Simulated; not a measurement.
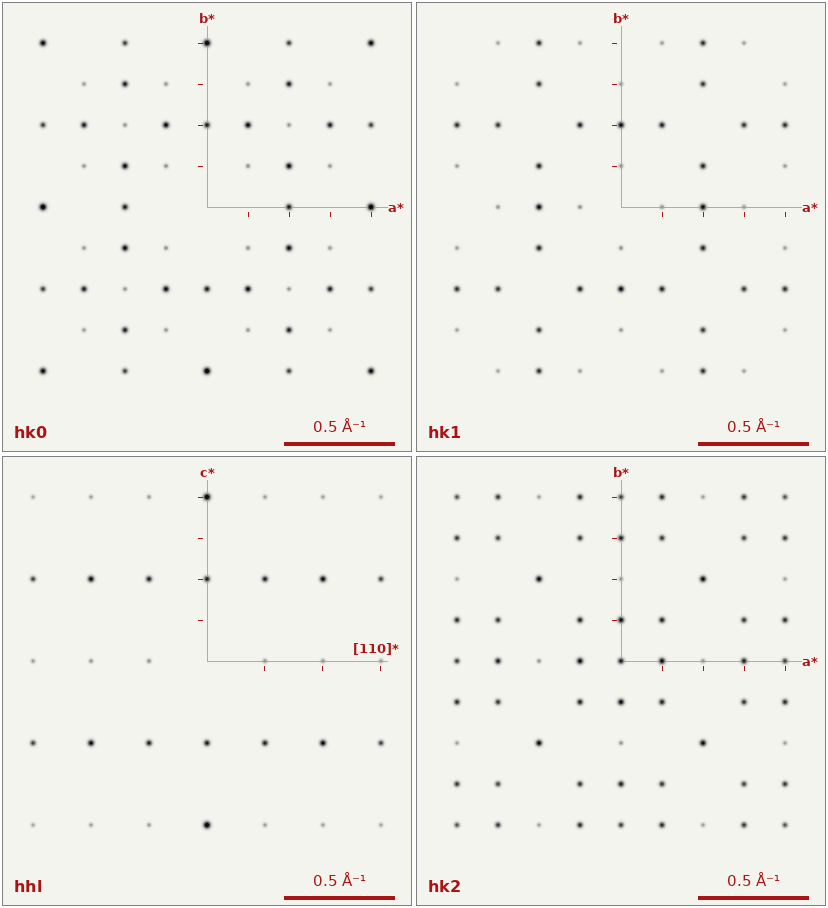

Four undistorted layers of reciprocal space, calculated for a single crystal (X-rays, kinematic |F|², B = 0.5 Å²). Tick marks count the reciprocal lattice steps of the conventional cell along each axis.

What cell do the layers give?

Answer. a* = 0.188, b* = 0.188, c* = 0.188 Å⁻¹; the cell is cubic with a = 5.32 Å.

Which reflection conditions do the layers show?

Answer. Reflections are present only under these conditions. hkl: no condition; hk0: no condition; hhl: l = 2n; h00: h = 2n. The lattice is primitive (P). Further gaps, such as 0 4 1, 4 0 1, 1 4 0, come from atoms on special positions, not from the group's general conditions.

Which space groups fit?

Answer. The intensities have Laue symmetry m-3m (the hk0 layer shows 4mm, hk1 shows 4mm). With these conditions the candidates are P-43n (No. 218), Pm-3n (No. 223). Diffraction geometry alone does not choose among them; the structure has Pm-3n. The compound is Ta3Sn. Structure: the geometry relaxed with DFT, PAW plane waves, pbe.

Timing: the run behind this (8 atoms in its input) took 2 min (wall time) on 2 threads (processor not recorded). The command was `dft run input.yaml --threads 2 --pin off --max-ram 2560MiB --backend cpu --events-out ev --progress --plain --runs-dir out`. The program was a development build.
